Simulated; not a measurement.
Input

```
crystal:
  lattice:
    - [0.0, 5.7453846542, -5.7453846542]
    - [5.7453846542, 5.7453846542, 0.0]
    - [5.7453846542, 0.0, -5.7453846542]
  atoms:
    - { symbol: Si, position: [0.5, 0.5, 0.0], spin: 0.2 }
    - { symbol: Ga, position: [0.5, 0.0, 0.0] }
    - { symbol: Ga, position: [1.0, 0.5, 0.0] }
    - { symbol: Ga, position: [1.0, 0.0, 0.0] }
    - { symbol: Ga, position: [0.5, 0.5, 0.5] }
    - { symbol: Ga, position: [0.5, 0.0, 0.5] }
    - { symbol: Ga, position: [1.0, 0.5, 0.5] }
    - { symbol: Ga, position: [1.0, 0.0, 0.5] }
    - { symbol: As, position: [0.375, 0.375, 0.375], spin: 0.2 }
    - { symbol: As, position: [0.375, 0.875, 0.375] }
    - { symbol: As, position: [0.875, 0.375, 0.375] }
    - { symbol: As, position: [0.875, 0.875, 0.375] }
    - { symbol: As, position: [0.375, 0.375, 0.875], spin: 0.2 }
    - { symbol: As, position: [0.375, 0.875, 0.875], spin: 0.2 }
    - { symbol: As, position: [0.875, 0.375, 0.875], spin: 0.2 }
    - { symbol: As, position: [0.875, 0.875, 0.875] }
  host:
    lattice:
      - [0.0, 2.8726923271, 2.8726923271]
      - [2.8726923271, 0.0, 2.8726923271]
      - [2.8726923271, 2.8726923271, 0.0]
    atoms:
      - { symbol: Ga, position: [0.0, 0.0, 0.0] }
      - { symbol: As, position: [0.25, 0.25, 0.25] }
basis:
  ecutwfc: 420
  xc_grid: 2
kpoints:
  mp_grid: { grid: [3, 3, 3], shift: [0.0, 0.0, 0.0] }
hamiltonian:
  xc: pbe
scf:
  occupations: { method: gaussian, width: 0.02 }
output:
  forces: true
  stress: false
  eigenvalues: true
  populations: true
  charged_corrections: { defect_position: [0.5, 0.5, 0.0] }
  write_density: true
  write_potential: true
  elf: true
  volumetric_format: npy
magnetization:
  spin_polarized: true
relax:
  adjacent_minimum: "off"
  f_tol: 0.025
  max_steps: 45
```

Command:

```sh
dft run input.yaml --threads 2 --pin off --max-ram 5120MiB --backend cpu --events-out ev --progress --plain --runs-dir out
```

The fields are those of the relaxed geometry.

The program warned that a starting moment wasn't kept; spin-polarised, but the moments vanished.

Method: DFT PBE, scalar-relativistic, plane waves, PAW.

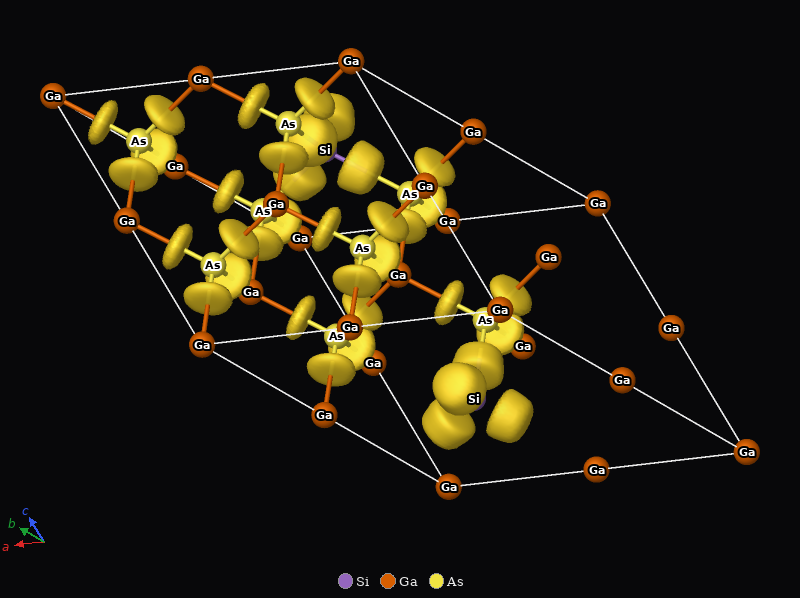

Ga$_{7}$SiAs$_{8}$ (cell with a defect). Isosurface of the ELF at 0.7 (yellow), seen at an oblique angle. Only the valence region is drawn (cores and ρ < 0.01 e/Å³ removed). Sticks mark near contacts.

In a PAW calculation such maps are meaningful between the atoms, not at the nuclei.

> Identify the bonds, lone pairs and shells in this picture.

At this value the surface marks out 28 regions between bonded As–Ga atoms and four regions between bonded As–Si atoms, counted in one cell of 16 atoms. Any copies at cell faces, edges or corners count once. Along the contacts the grid gives the following. Si–As (2.45 Å): the ELF peaks at about 0.90 between the atoms. Ga–As (2.47 Å): the ELF peaks at about 0.80 between the atoms.

Timing: the PBE relaxation behind this (16 atoms in its input) needed 65 s of wall time on 2 threads of Intel Xeon 6975P-C (Granite Rapids), with a peak memory of 1.1 GiB. The machine was shared with other jobs. The program was a development build.
